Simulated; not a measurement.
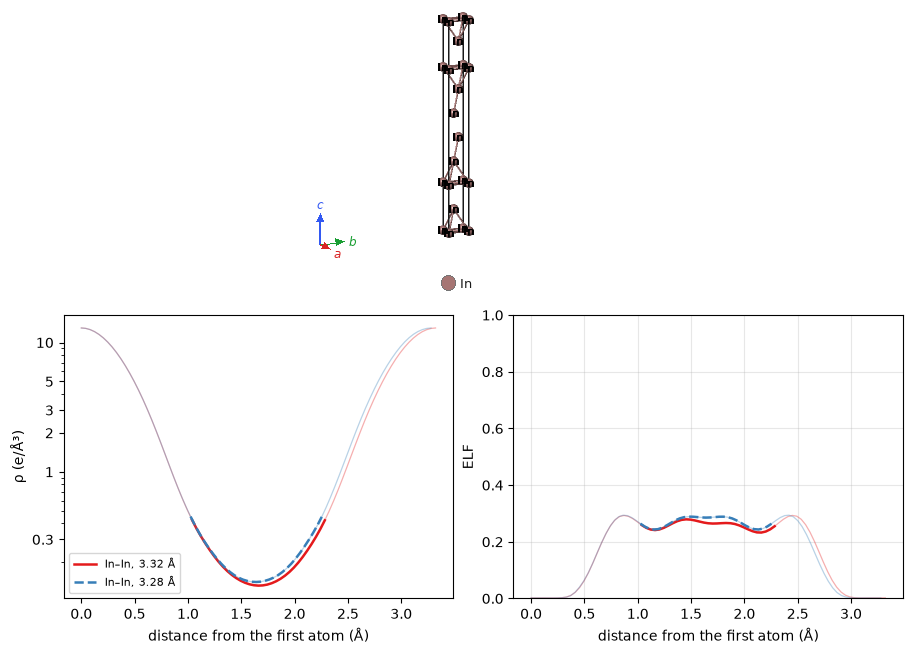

*In. Valence electron density and electron localisation function along straight lines between neighbouring atoms. Thin, pale parts lie inside the atomic spheres. The structure is drawn too.*

Space group R-3m; a structure from a database of computed crystals, not necessarily the ambient phase; changed on purpose from its base cell (strained and moved within a subgroup); computed without spin polarisation.

Level of theory: DFT PBE, scalar-relativistic, plane waves, PAW.

In a PAW calculation such maps are meaningful between the atoms, not at the nuclei.

Q: What can be read from the curves?

A: In–In (3.32 Å): ρ at the midpoint is about 0.13 e/Å³; the ELF is about 0.25 at the midpoint: no localised pair shows between them.
In–In (3.28 Å): ρ at the midpoint is about 0.14 e/Å³; the ELF is about 0.30 at the midpoint (no localised pair shows between them).

The PBE single point behind this (3 atoms in its input) took 89 s (wall time) on one thread (processor not recorded). Launch command: `dft run input.yaml --threads 1 --pin off --max-ram 1331MiB --backend cpu --events-out ev --progress --plain --runs-dir out`. The program was a development build.
